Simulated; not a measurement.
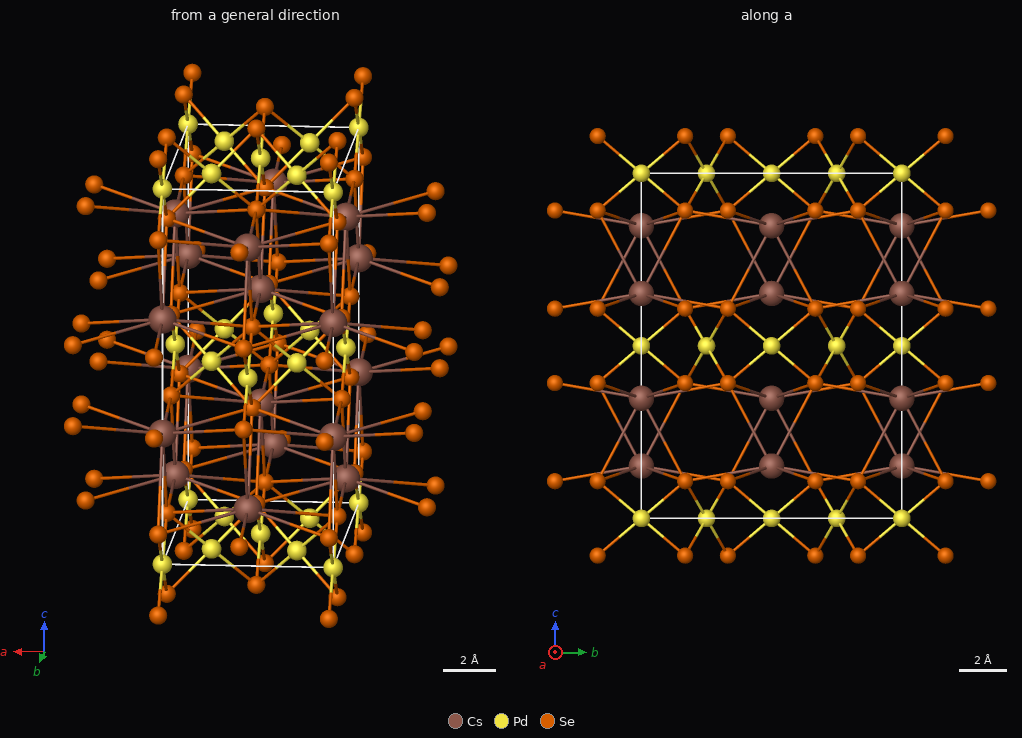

The figure gives a ball-and-stick picture of the atoms, viewed from a general direction and along the a axis. The wireframe shows the conventional unit cell. Some neighbours outside the box are added.

The composition is Cs2Pd3Se4.

What does the coordination shell of Se look like?

Answer. Four Cs and three Pd (about 3.8 to 4.1 Å to Cs, 2.5 Å to Pd).

What does the coordination shell of Pd look like?

Answer. Four Se in a distorted square planar arrangement at about 2.5 Å.

How far does the bonding extend?

Answer. With all bonds counted the structure is a three-dimensional framework. Leaving out the bonds to Cs, what remains is Pd3Se4 layers parallel to (001).

Provenance: a structure listed in the Materials Project. It is drawn as it came out of a relaxation with DFT PBE, scalar-relativistic, plane waves, PAW.

Time and hardware: the PBE cell relaxation behind this (9 atoms in its input) took 3.5 min of wall time on 2 threads of Arm Neoverse V2, with a peak memory of 1.1 GiB. The host was shared with other jobs. The program was a development build.
